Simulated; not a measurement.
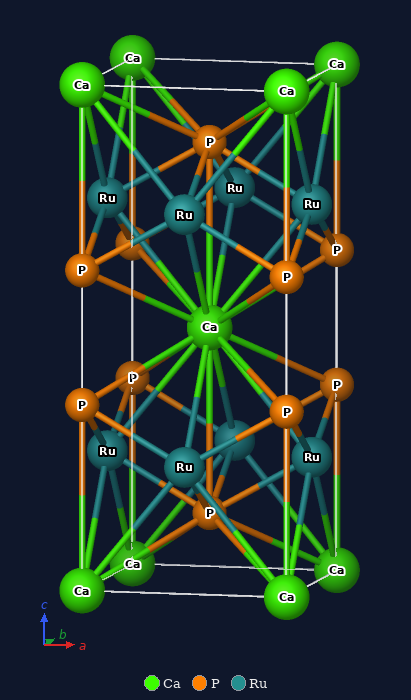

An orthographic ball-and-stick view of the structure, slightly off an axis. Lines trace the edges of the conventional unit cell. Cell: a = 4.07 Å, b = 4.07 Å, c = 9.86 Å, α = 90.00°, β = 90.00°, γ = 90.00°.

Its origin is a structure listed in the Materials Project. Earlier steps of the study may have refined or changed the cell and positions. It went into a calculation with the program.

**What can be read from this drawing?**

It has the composition CaP$_{2}$Ru$_{2}$. The atoms follow space group I4/mmm (No. 139); the Bravais lattice is body-centred tetragonal. In terms of structure types, this is ThCr₂Si₂ type. There are 10 atoms in the cell: 2 Ca, 4 P, 4 Ru. The coordination shell of Ca holds ten P and eight Ru (about 3.2 to 3.6 Å to P, 3.2 Å to Ru). The coordination shell of P holds five Ca and four Ru (about 3.2 to 3.6 Å to Ca, 2.3 Å to Ru). Some metal-metal contacts may not be counted. With all bonds counted the structure is a three-dimensional framework. Leaving out the bonds to Ca, what remains is PRu layers parallel to (001).

Computed with DFT PBE, scalar-relativistic, plane waves, PAW. Settings: plane-wave cutoff 420 eV, k-points about 0.18 Å⁻¹ apart, Gaussian smearing of 0.1 eV, no spin polarisation.

**Does it come out as a metal, or with a gap?**

No gap: in this calculation bands cross the Fermi level.

**What are the atomic charges by Bader's partition?**

Ca +1.37 e; P -0.46 e; Ru -0.22 e.

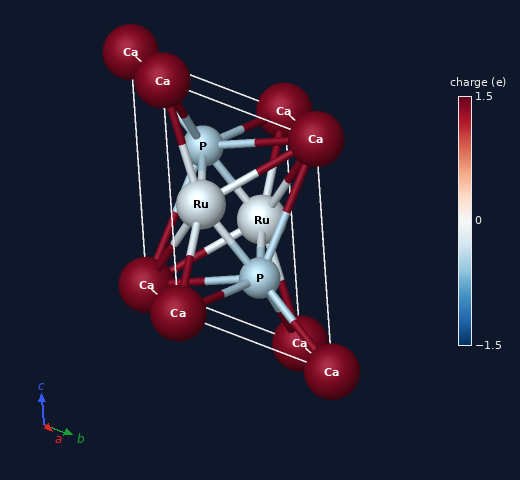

The atoms coloured by those charges. The run's cell of 5 atoms is drawn in a reduced setting, so axes and origin can differ from the first picture.

**Has the structure come to rest?**

Yes. All forces vanish to within 0.01 eV/Å. The pressure is 0.0 GPa, close to zero.

Time and hardware: the PBE single point behind this (5 atoms in its input) needed 75 s on 2 threads of Arm Neoverse V1, with a peak memory of 1 GiB. Command: `dft run input.yaml --threads 2 --pin off --max-ram 5120MiB --backend cpu --events-out ev --progress --plain --runs-dir out`. The host was shared with other jobs. The program was a development build.
